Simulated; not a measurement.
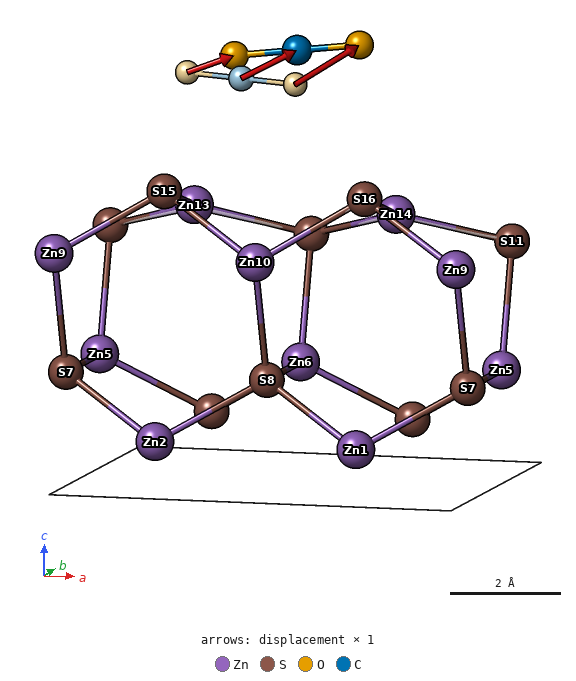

A constrained relaxation of a slab of composition Zn₈CS₈O₂ (cut from the P6_3mc phase). The starting structure is drawn faded, the final one solid; red arrows show the displacements, at their true length.

Style: ball-and-stick. Shown: the cell of the calculation, outlined in the plane, without the vacuum (origin shifted), slightly off an axis.

Case: 1 CO2 a cell, flat, over a bridge Zn-Zn site. The slab is the (1 0 0) face of ZnS with CO2 on it. 8 atoms are held fixed.

Method: DFT PBE+D3(BJ), scalar-relativistic, plane waves, PAW. Settings: plane-wave cutoff 420 eV; k-point mesh 2 × 3 × 1; occupations gaussian; smearing width 0.05 eV; no spin polarisation; dipole correction; atoms relaxed in a fixed cell; force threshold 0.04 eV/Å; at most 100 steps.

Question: Describe the change and its energy.

Answer: After 12 geometry steps the energy has fallen by 0.809 eV per cell of the calculation. Largest force component left free by the constraints: 5 eV/Å at the start, 0.032 eV/Å at the end. The largest move is that of an O atom, 1.57 Å at 68° to the normal (+c side). Largest moves by element: O 1.57 Å, C 1.18 Å, Zn 0.05 Å, S 0.01 Å. The lattice vectors keep their values. Near-neighbour distances that change, for instance: C–O 1.238 → 1.169 Å, S–Zn 2.268 → 2.281 Å, S–Zn 2.383 → 2.372 Å, S–Zn 2.429 → 2.420 Å. Cost: 100 s on 4 threads of Intel(R) Xeon(R) 6975P-C (Granite Rapids) (shared host), peak memory 2 GiB.

Limits of the set-up: the periodic images lie only 6.2 Å apart, so the values are limited by the cell's size.
